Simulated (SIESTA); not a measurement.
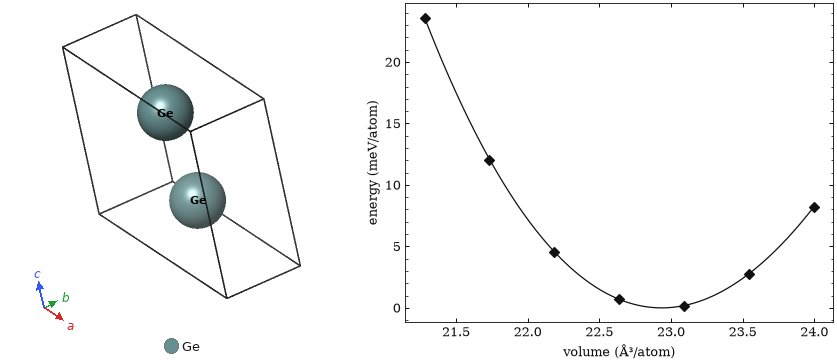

The figure shows the energy against volume for Ge, space group P-1 (No. 2). The conventional cell is drawn beside the plot.

The given structure:
```
Ge
1.0
     3.95359    0.00000    0.00000
     1.94705    3.47752    0.00000
     1.96241    1.19844    3.29327
Ge
2
Direct
  0.75000 0.75000 0.75000
  0.50000 0.50000 0.50000
```

Calculation (SIESTA 5.4.2): DFT in numerical atomic orbitals with pseudopotentials, no spin polarisation; energies at scaled volumes of the given cell, shape and fractions fixed, counted from the fit's minimum, third-order Birch-Murnaghan fit. Level: RPBE with D3(BJ).

k mesh 8×8×8; occupations Fermi–Dirac; smearing width 0.05 eV; potentials SPMS 1.0 NC or PseudoDojo by element; program settings basis TZP, mesh cutoff 800 Ry.

Give the fitted equation-of-state parameters.

Answer. A third-order Birch–Murnaghan fit gives V0 = 22.93 Å³/atom, B0 = 57.1 GPa and B′ = 3.2.

Note: the atomic fractions, and in a volume scan the shape, are frozen while scaling, which makes layered, chain and framework solids too stiff.

The RPBE+D3(BJ) equation of state behind this (2 atoms in its input) took 7.9 min (wall time) on one thread of Arm Neoverse V2. The host was shared with other jobs.
